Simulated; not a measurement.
AlSb

Input file:

```
crystal:
  lattice:
    - [0.0, 3.0216030335, 3.0216030335]
    - [3.0216030335, 0.0, 3.0216030335]
    - [3.0216030335, 3.0216030335, 0.0]
  atoms:
    - { symbol: Sb, position: [0.0, 0.0, 0.0] }
    - { symbol: Al, position: [0.25, 0.25, 0.25] }
hamiltonian:
  xc: revpbe
  pseudopotentials: { kind: paw }
  dispersion: d4
kpoints:
  mp_grid: { grid: [8, 8, 8] }
scf:
  occupations: { method: fermi_dirac, width: 0.05 }
output:
  forces: true
  stress: true
  eigenvalues: true
  write_density: true
  write_potential: true
  elf: true
  volumetric_format: npy
```

Command:

```sh
dft run input.yaml --threads 2 --pin off --max-ram 5120MiB --backend cpu --events-out ev --progress --plain --runs-dir out
```

Below, planes, directions and counts refer to the conventional cell (a = 6.04 Å, b = 6.04 Å, c = 6.04 Å, α = 90.00°, β = 90.00°, γ = 90.00°).

Space group F-43m; computed pressure about 3 GPa in this cell.

Level of theory: the program Kohn-Sham DFT of a periodic cell, revPBE with D4, built-in PAW.

Core electrons are frozen (PAW), and the valence fields are smoothed inside the atomic spheres.

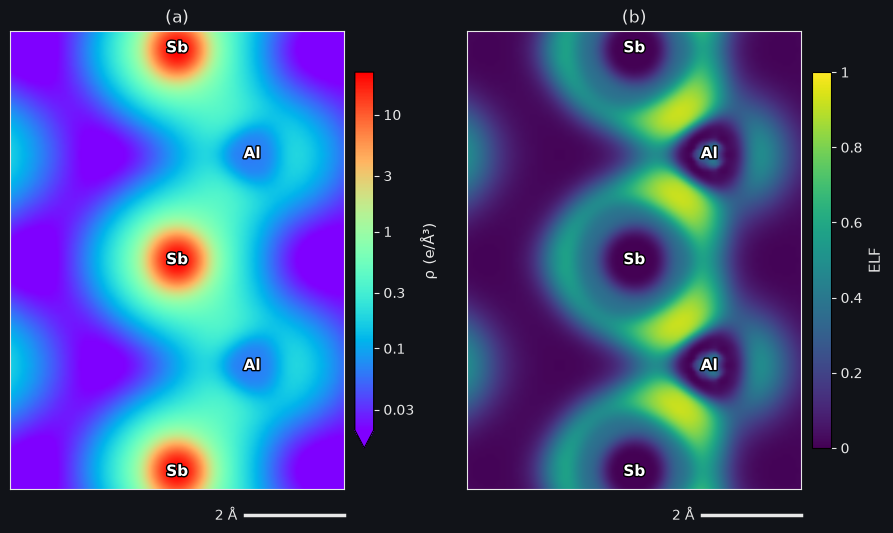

Figure 1. (a) valence charge density (pseudo); (b) ELF on the (101) plane of the conventional cell.

What do the fields say about this system?

- Atoms in the plane: Sb and Al.
- Al–Sb (2.62 Å): ρ is about 0.44 e/Å³ halfway; the ELF peaks at about 0.90 between the atoms; a covalent bond.
- Between the atoms the lowest density in this plane is 0.01 e/Å³.

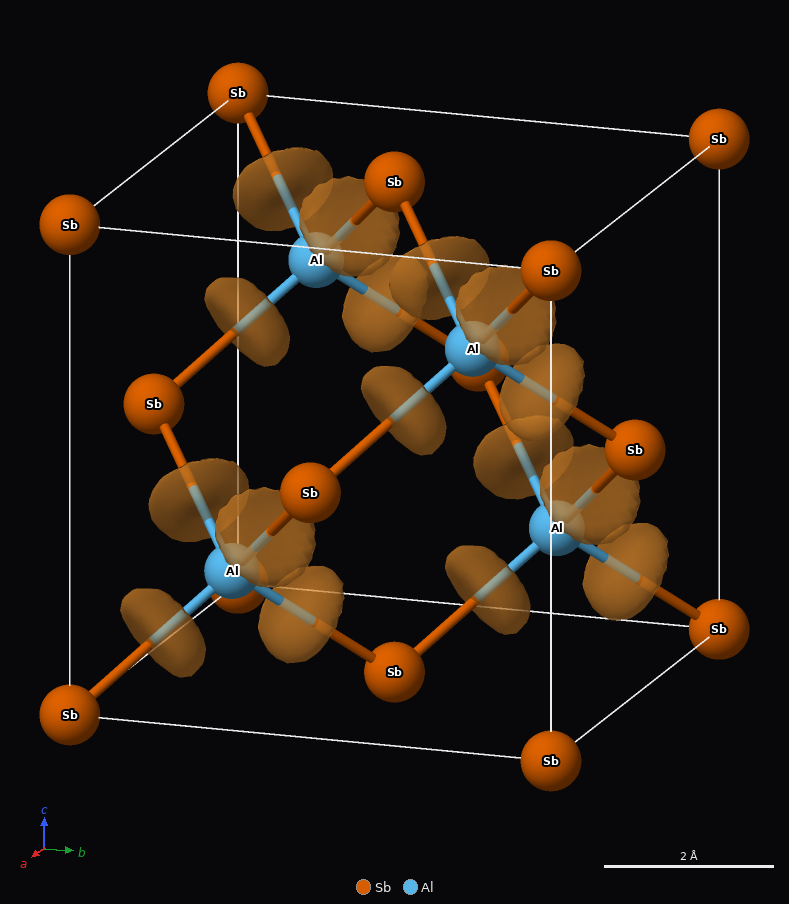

Figure 2. Isosurface of the electron localisation function at 0.8 (orange), seen slightly off an axis. Only the valence region is drawn (cores and ρ < 0.01 e/Å³ removed). Sticks mark near contacts.

What do the ELF domains correspond to?

At this value the surface marks out 16 regions between bonded Al–Sb atoms (shared pairs), counted in one cell of 8 atoms. Any copies at cell faces, edges or corners count once.

Does the calculation give a band gap?

It is gapped, with a Kohn–Sham gap of 1.2 eV on the k-point mesh, an upper bound to the gap of this method.

The revPBE+D4 single point behind this (2 atoms in its input) took 3.1 s on 2 threads of Arm Neoverse N1, with a peak memory of 0.32 GiB. The host was shared with other jobs. The program was a development build.
